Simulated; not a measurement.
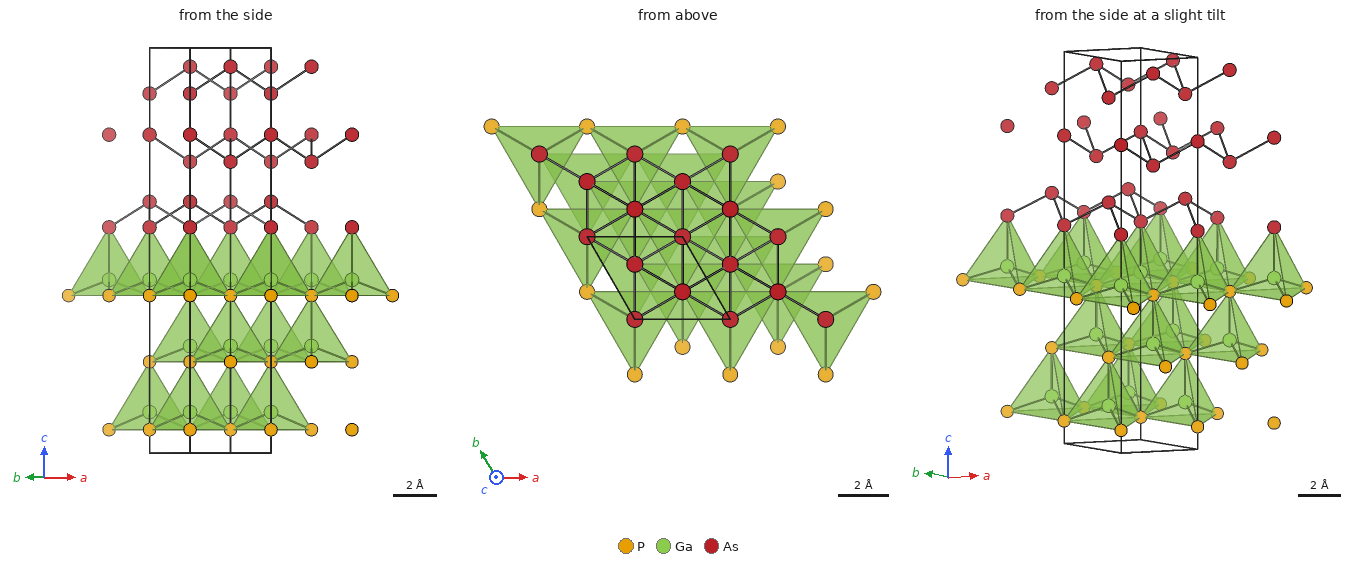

A polyhedral picture of a periodic stack of two materials, seen from the side, from above and from the side at a slight tilt; the box is the simulation cell in a reduced setting, and 2×2 cells are drawn in the plane (a layer on the cell's face shows at both ends).

Question: Give the two components and their Miller indices.

Answer: GaP (1 1 1) (F-43m, 6 atoms) and As (0 0 1) (R-3m, 6 atoms).

Question: Give the in-plane cell and the period of the stack.

Answer: The in-plane vectors are 3.85 and 3.85 Å long, those of GaP, to which As is strained; the stack repeats after 19.3 Å.

The atoms and the stacking vector were relaxed with DFT PBE+D3(BJ), scalar-relativistic, plane waves, PAW, the in-plane cell held. The two parents, named as they started, are listed structures, not always the stable forms, and thin layers can change their stacking on relaxation.

Time and hardware: the PBE+D3(BJ) cell relaxation behind this (12 atoms in its input) took 2.7 min of wall time on 4 threads of Intel Xeon 6975P-C (Granite Rapids), with a peak memory of 1.3 GiB. The host was shared, and the program was a development build.
